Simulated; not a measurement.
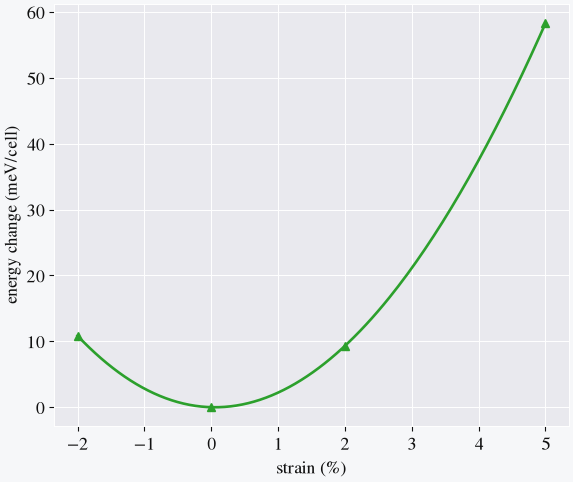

Figure. Energy change against strain for MoS₂ (a slab or sheet, periodic in two directions).

The energy rises on both sides of the starting structure, which is therefore the lowest of these points. The energy change is 10.85 meV/cell at strain −2 % and 58.30 meV/cell at 5 %; the lowest computed point is at strain 0 % (0.00 meV/cell), and no other minimum shows among the points.

Method: a free-standing sheet under strain in its plane, atoms relaxed at each strain, energy counts from the given unstrained cell, the sheet is isolated along c, plane waves with PAW datasets, Γ-centred k mesh. Level: PBE with D3(BJ), no spin polarisation.

| setting | value |
| --- | --- |
| wave cutoff | 420 eV |
| k mesh | 18×18×1 |
| occupations | Gaussian |
| smearing width | 0.1 eV |
| boundary | isolated |
| strain kind | along x |

The given structure:
```
CELL_PARAMETERS angstrom
3.13570 0.00000 0.00000
-1.56780 2.71560 0.00000
0.00000 0.00000 32.41160
ATOMIC_POSITIONS crystal
S 0.00000 0.00000 0.45038
Mo 0.66667 0.33333 0.50000
S 0.33333 0.66667 0.54962
```

Wall-clock times with 3 atoms in the input: PBE+D3(BJ) cell relaxation, 29 s on 2 threads of Arm Neoverse V1; PBE+D3(BJ) relaxation (3 runs), 49 to 60 s each on 2 threads of Intel Xeon Platinum 8259CL (Skylake/Cascade Lake). The times give a sense of scale, and aren't a controlled comparison. The hosts were shared, and the program was a development build.
